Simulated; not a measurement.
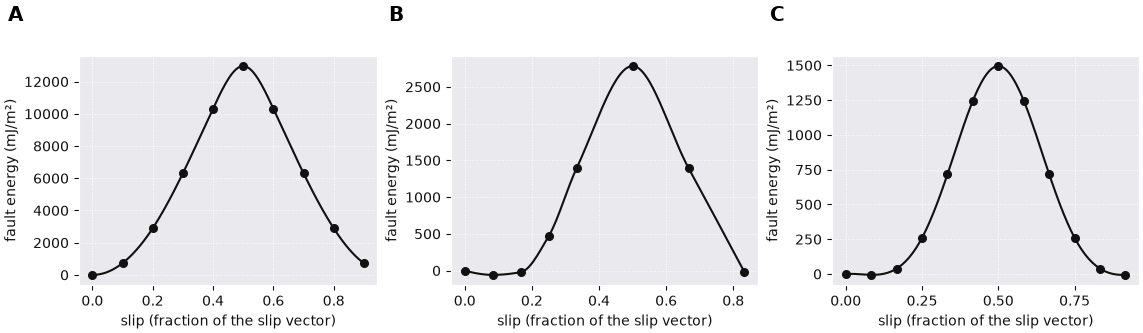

Each panel shows the fault energy against slip for one of these solids: Ag, Im-3m (No. 229), 18.2 Å³/atom; C, R-3m (No. 166), 5.6 Å³/atom; Pt, Im-3m (No. 229), 15.5 Å³/atom.

Method: rigid slide of a crystal across a plane by tilting cell vector c, one fault a cell, unrelaxed, by plane-wave density functional theory with PAW datasets, free energies less that of the undisturbed cell; scalar-relativistic. Level: r2SCAN, no spin polarisation.

Which panel belongs to which solid?

A is C (fault energy from 0.0 mJ/m² to 12966.1 mJ/m²); B is Pt (fault energy from −58.6 mJ/m² to 2782.6 mJ/m²); C is Ag (fault energy from −5.8 mJ/m² to 1494.9 mJ/m²).

For Ag, limits of the calculation: reference crystal is not relaxed.

For C, limits of the calculation: gap closes along the scan on a mesh chosen for the insulator; odd k mesh can miss points on the zone edge.

Run times: 19 of the runs behind this (r2SCAN single point; inputs of 4 to 10 atoms) needed 8.2 to 63 s of wall time each (median 42 s), on 2 threads of AMD EPYC 9R45 (Zen 5) or Intel Xeon Platinum 8375C (Ice Lake). The hosts were shared with other jobs. The program was a development build.
